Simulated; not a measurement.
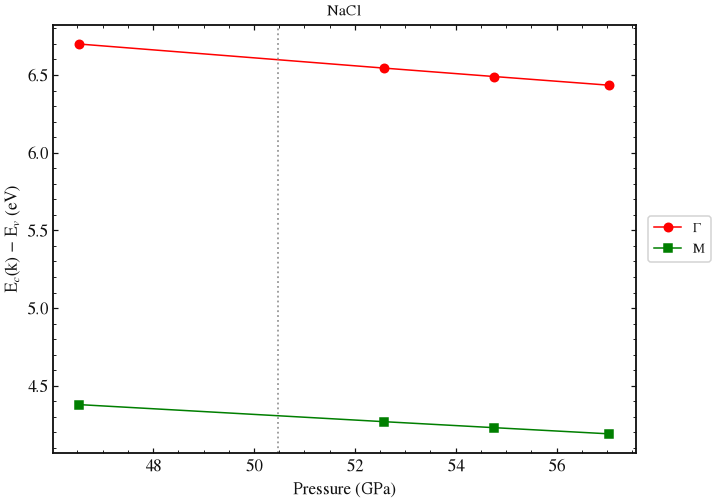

Lowest conduction level at Γ, counted from the valence-band top at M, and the lowest one over the whole k mesh, at M. One run is left out (dotted line).

System: CsCl-type NaCl, space group Pm-3m (No. 221), 2 atoms in the cell. The cell is scaled uniformly. PBEsol, built-in PAW set, no spin polarisation, no spin-orbit coupling, 8×8×8 k mesh, 420 eV cutoff, Fermi-Dirac smearing of 0.02 eV.

| pressure | Γ (eV) | M (eV) | volume (Å³/atom) |
| --- | --- | --- | --- |
| 46.5 GPa | 6.70 | 4.38 | 12.40 |
| 52.6 GPa | 6.54 | 4.27 | 12.05 |
| 54.8 GPa | 6.49 | 4.23 | 11.93 |
| 57.0 GPa | 6.43 | 4.19 | 11.81 |

**Estimate the values at 50.5 GPa.**

Fits through the other points give 6.60 eV at Γ and 4.31 eV at M (straight lines). The run itself gives 6.60 and 4.31 eV, within 0.01 eV of the estimates.

The PAW data sets were made with another functional. LDA, GGA and most meta-GGA functionals understate gaps. The usual form of NaCl is rocksalt. All these cells lie far from zero pressure, so the slopes aren't those at rest.

Timing: 5 timed runs behind this (inputs of 2 atoms) took 1.1 to 1.9 s of wall time each (median 1.1 s), on one thread of Arm Neoverse V1 or Intel Xeon 6975P-C (Granite Rapids). The hosts were shared, and the program was a development build.
